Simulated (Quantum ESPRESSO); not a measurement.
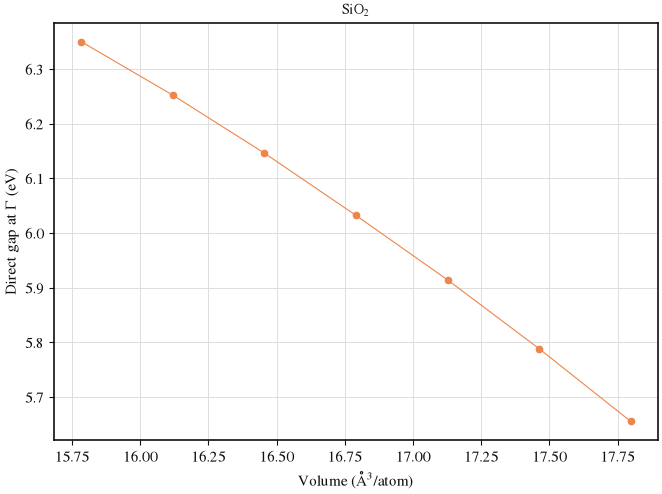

Direct gap at Γ.

System: SiO2, space group Ima2 (No. 46), 12 atoms in the primitive cell. The cell is scaled at fixed shape and fractional positions. At 16.79 Å³/atom, a = 6.93 Å, b = 6.93 Å, c = 6.93 Å, α = 85.08°, β = 109.96°, γ = 138.11°. Quantum ESPRESSO 7.5; PBEsol, GBRV 1.5 PBEsol, no spin polarisation, no spin-orbit coupling, 5×5×5 k mesh, 612 eV cutoff, Fermi-Dirac smearing of 0.05 eV.

How does this gap move from 15.78 Å³/atom to 17.80 Å³/atom?

Answer. Γ falls by 0.69 eV.

What is the deformation potential dE/d ln V?

Answer. A straight line against ln V has a slope of −5.8 eV at Γ.

The values:
```csv
volume,Γ (eV),pressure (GPa)
15.78 Å³/atom,6.35,11.5
16.12 Å³/atom,6.25,7.7
16.46 Å³/atom,6.15,4.3
16.79 Å³/atom,6.03,1.2
17.13 Å³/atom,5.91,−1.6
17.46 Å³/atom,5.79,−4.1
17.80 Å³/atom,5.66,−6.3
```

The smallest gap over all k points computed is 6.06, 5.97, 5.88, 5.78, 5.67, 5.56 and 5.43 eV in turn; it lies up to 0.29 eV under the lowest value plotted. LDA, GGA and most meta-GGA functionals understate gaps. The usual form of SiO2 is α-quartz. A mesh with an odd division misses points of the zone boundary, where a smaller gap can lie.

Timing: 7 timed runs behind this (PBEsol single point; inputs of 12 atoms) took 2.6 to 2.7 min of wall time each (median 2.7 min), on 2 MPI ranks of Arm Neoverse V1. Launch command: `OMP_NUM_THREADS=1 mpirun -n 2 pw.x -nk 2 -in pw.in > pw.out`. The hosts were shared, so the times are rough.
